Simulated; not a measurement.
# Mending a single-point calculation on K2Te

System: K2Te (Fm-3m, 3 atoms in the cell).
Method of the first run: DFT RPBE, scalar-relativistic, plane waves, PAW, no spin polarisation.

The structure derives from a Materials Project entry. The run did not end well. Text and figures count atoms from 1; the logs count them from 0 in places.

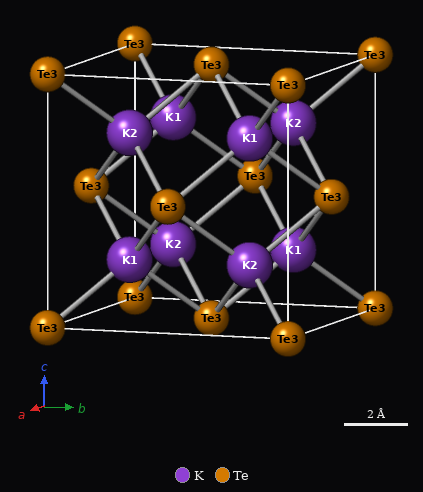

Figure 1. The structure (ball-and-stick view of the cell 4 times as large as that of the calculation, set on its symmetry axes, seen slightly off an axis; atoms are numbered from 1 in the order of the input). Near neighbours in the crystal (not all of them lie inside the picture): K has 4 Te at 3.54 Å; Te has 8 K at 3.54 Å.

## Input file, the first run
```yaml
crystal:
  lattice:
    - [0.0, 4.0911879659, 4.0911879659]
    - [4.0911879659, 0.0, 4.0911879659]
    - [4.0911879659, 4.0911879659, 0.0]
  atoms:
    - { symbol: K, position: [0.75, 0.75, 0.75] }
    - { symbol: K, position: [0.25, 0.25, 0.25] }
    - { symbol: Te, position: [0.0, 0.0, 0.0] }
basis:
  ecutwfc: 420
kpoints:
  mp_grid: { grid: [4, 4, 4] }
hamiltonian:
  xc: rpbe
scf:
  occupations: { method: gaussian, width: 0.1 }
  max_iter: 3
  convergence: { accept_max_iter: true }
output:
  forces: true
  stress: true
  eigenvalues: true
```

Command:
```bash
dft run input.yaml --threads 1 --pin off --max-ram 1331MiB --backend cpu --events-out ev --progress --plain --runs-dir out
```

Hardware: 1 thread of an x86-64 CPU, shared host.

## Output, shortened to warnings, some set-up lines, iterations and results (the first run)
```
Warning: output.stress: scf.convergence.accept_max_iter lets an SCF close with its threshold on dr2 unmet. What such a close leaves in the stress no threshold then bounds, and a free energy that looks settled does not show it. To mend it, remove scf.convergence.accept_max_iter
Basis set: ecut = 420 eV, 2685 PW (Γ), exchange–correlation on 80×80×80 points (8 copies of the dense FFT grid, shifted against one another)
Symmetry: 48 space group operations
k-points: 8 of 64
Initial density: superposition of atomic densities (neutral atoms: chi_scale 0, normalization atom), corrected by the library's trained network
[...]
SCF iter   1: F=—  HF=-10076.097293 eV  |F-HF|=—  |Δ(HF+E_count)|=         —  Δρ=1.94e-3  dr2=7.22e-3  ethr=1.77e-3  ⟨swp⟩=5.2  Hψ=2005  notcnv=0
SCF iter   2: F=—  HF=-10076.096497 eV  |F-HF|=—  |Δ(HF+E_count)|=   7.96e-4  Δρ=9.12e-4  dr2=6.38e-4  ethr=2.12e-5  ⟨swp⟩=4.6  Hψ=976  notcnv=0
SCF iter   3: F=-10076.096805 eV  HF=-10076.096708 eV  |F-HF|=9.78e-5  |Δ(HF+E_count)|=   2.10e-4  Δρ=4.38e-4  dr2=1.48e-4  ethr=1.88e-6  ⟨swp⟩=4.0  Hψ=742  notcnv=0
SCF 1 stopped at its iteration budget after 3 iterations (unconverged): F = -10076.096805 eV  dr2 = 1.48e-4
SCF stopped at the declared iteration budget after 3 iterations (unconverged)
Free energy (F): -10076.096805 eV
Harris-Foulkes:  -10076.096708 eV  (|F-HF|=9.78e-5)
Internal energy: -10076.096805 eV  (E = F + TS)
E sigma→0 (E₀):  -10076.096805 eV
Fermi energy:    3.874086 eV
--- Per-component energies (eV) ---
  E_band       = -545.772950
  E_kinetic    = 689.539699
  E_local      = -3106.009791  (includes V_loc(G=0)·N_el)
  E_nonlocal   = -286.982174
  E_hartree    = 1515.282908
  E_xc         = -397.081275
  E_vxc        = -435.371921  (∫ρ·V_xc dr)
  E_paw        = -6242.583713  (= ΣΔE_a)
  E_vpaw       = -437.250578  (= ΣTr[D̂ρ^β])
  E_aug_tail   = -0.000180  (compensation charges beyond the density's cutoff)
  E_ewald      = -2248.124684
  E_core_change = -0.137595  (= ΣΔE_core)
  E_smearing   = -0.000000  (= −TS)
  E_closure    = 0.000000  (closes the sum)
  Σ components = -10076.096805   (vs F -10076.096805, Δ=0.00e0)
--- Forces (eV/Å), atoms counted from 1 ---
  atom   1  K     -0.00000000     0.00000000    -0.00000000
  atom   2  K     -0.00000000    -0.00000000    -0.00000000
  atom   3  Te     0.00000000    -0.00000000     0.00000000
  max |Σ_I F_I| component: 1.62e-17 eV/Å
--- Stress (GPa, compression-positive) ---
        1.110004       0.000000      -0.000000
       -0.000000       1.110004       0.000000
       -0.000000       0.000000       1.110004
  P = ⅓ Tr σ = 1.1100 GPa (11.100 kbar)
settings of this run that can trade accuracy for cost: scf.convergence.accept_max_iter: true. Do not mix this run's numbers with those of runs without the same settings; the input reference describes each key
```

Question: What should be changed in this input?

Answer: The run did not converge. Its last values are not results. Likely cause: The residual was still falling when the limit of 3 iterations cut the run off.

A run of the same system that converges differs from this input as follows (lines with − go, lines with + come):
```diff
-  max_iter: 3
-  convergence: { accept_max_iter: true }
+  max_iter: 70
```

## Output, shortened to warnings, some set-up lines, iterations and results (the second run)
```
Basis set: ecut = 420 eV, 2685 PW (Γ), exchange–correlation on 80×80×80 points (8 copies of the dense FFT grid, shifted against one another)
Symmetry: 48 space group operations
k-points: 8 of 64
Initial density: superposition of atomic densities (neutral atoms: chi_scale 0, normalization atom), corrected by the library's trained network
[...]
SCF iter   1: F=—  HF=-10076.099332 eV  |F-HF|=—  |Δ(HF+E_count)|=         —  Δρ=2.01e-3  dr2=7.86e-3  ethr=1.77e-3  ⟨swp⟩=6.5  Hψ=858  notcnv=0
SCF iter   2: F=—  HF=-10076.096637 eV  |F-HF|=—  |Δ(HF+E_count)|=   2.70e-3  Δρ=9.44e-4  dr2=8.89e-4  ethr=2.31e-5  ⟨swp⟩=2.0  Hψ=368  notcnv=0
SCF iter   3: F=—  HF=-10076.096680 eV  |F-HF|=—  |Δ(HF+E_count)|=   4.27e-5  Δρ=4.81e-4  dr2=1.88e-4  ethr=2.61e-6  ⟨swp⟩=2.0  Hψ=304  notcnv=0
SCF iter   4: F=—  HF=-10076.096801 eV  |F-HF|=—  |Δ(HF+E_count)|=   1.21e-4  Δρ=2.05e-4  dr2=4.04e-5  ethr=5.52e-7  ⟨swp⟩=2.0  Hψ=192  notcnv=0
SCF iter   5: F=—  HF=-10076.096829 eV  |F-HF|=—  |Δ(HF+E_count)|=   2.85e-5  Δρ=4.90e-5  dr2=2.53e-6  ethr=1.19e-7  ⟨swp⟩=2.5  Hψ=232  notcnv=0
SCF iter   6: F=-10076.096832 eV  HF=-10076.096832 eV  |F-HF|=4.58e-10  |Δ(HF+E_count)|=   2.60e-6  Δρ=6.61e-6  dr2=5.62e-8  ethr=2.94e-10  ⟨swp⟩=5.8  Hψ=969  notcnv=0
SCF 1 converged in 6 iterations: F = -10076.096832 eV  dr2 = 5.62e-8
SCF converged after 6 iterations
Free energy (F): -10076.096832 eV
Harris-Foulkes:  -10076.096832 eV  (|F-HF|=4.58e-10)
Internal energy: -10076.096832 eV  (E = F + TS)
E sigma→0 (E₀):  -10076.096832 eV
Fermi energy:    3.879872 eV
--- Per-component energies (eV) ---
  E_band       = -545.568794
  E_kinetic    = 689.523426
  E_local      = -3105.891427  (includes V_loc(G=0)·N_el)
  E_nonlocal   = -286.982149
  E_hartree    = 1515.177676
  E_xc         = -397.071134
  E_vxc        = -435.359337  (∫ρ·V_xc dr)
  E_paw        = -6242.590765  (= ΣΔE_a)
  E_vpaw       = -437.215553  (= ΣTr[D̂ρ^β])
  E_aug_tail   = -0.000180  (compensation charges beyond the density's cutoff)
  E_ewald      = -2248.124684
  E_core_change = -0.137595  (= ΣΔE_core)
  E_smearing   = -0.000000  (= −TS)
  E_closure    = -0.000000  (closes the sum)
  Σ components = -10076.096832   (vs F -10076.096832, Δ=0.00e0)
--- Forces (eV/Å), atoms counted from 1 ---
  atom   1  K      0.00000000     0.00000000    -0.00000000
  atom   2  K     -0.00000000     0.00000000    -0.00000000
  atom   3  Te    -0.00000000     0.00000000    -0.00000000
  max |Σ_I F_I| component: 1.39e-17 eV/Å
--- Stress (GPa, compression-positive) ---
        1.113497       0.000000       0.000000
       -0.000000       1.113497      -0.000000
        0.000000       0.000000       1.113497
  P = ⅓ Tr σ = 1.1135 GPa (11.135 kbar)
```

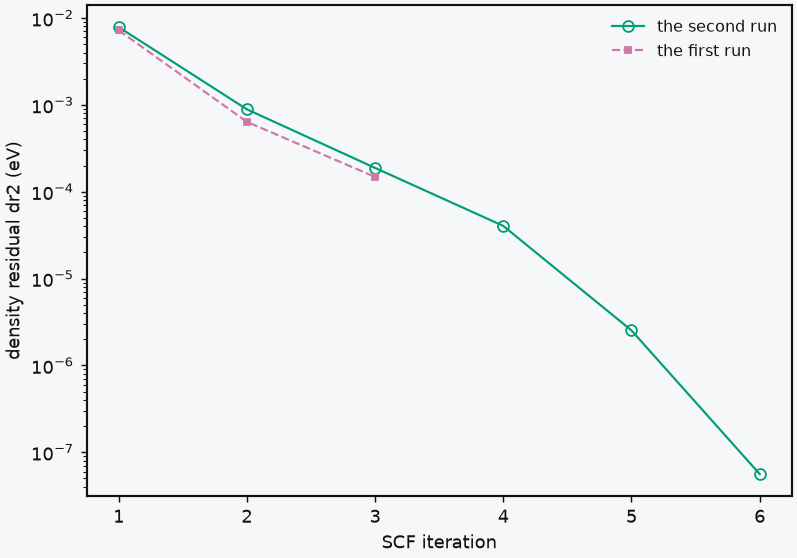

Figure 2. Convergence of the two runs: density residual dr2 against the SCF iteration. The second run takes 6 iterations in all, and the first run stops after 3.

## The two runs side by side

| quantity | the first run | the second run |
| --- | --- | --- |
| outcome | not converged | converged |
| free energy per atom (eV) | – | −3358.6989 |
| gap on the mesh (eV) | – | 2.42 |
| pressure (GPa) | – | 1.11 |
| volume per atom (Å³) | – | 45.65 |
| largest force (eV/Å) | – | 0.000 |
| SCF iterations | – | 6 |
| irreducible k-points | – | 8 |
| plane waves at Γ | – | 2685 |
| wall time (shared host) | 11 s | 6 s |
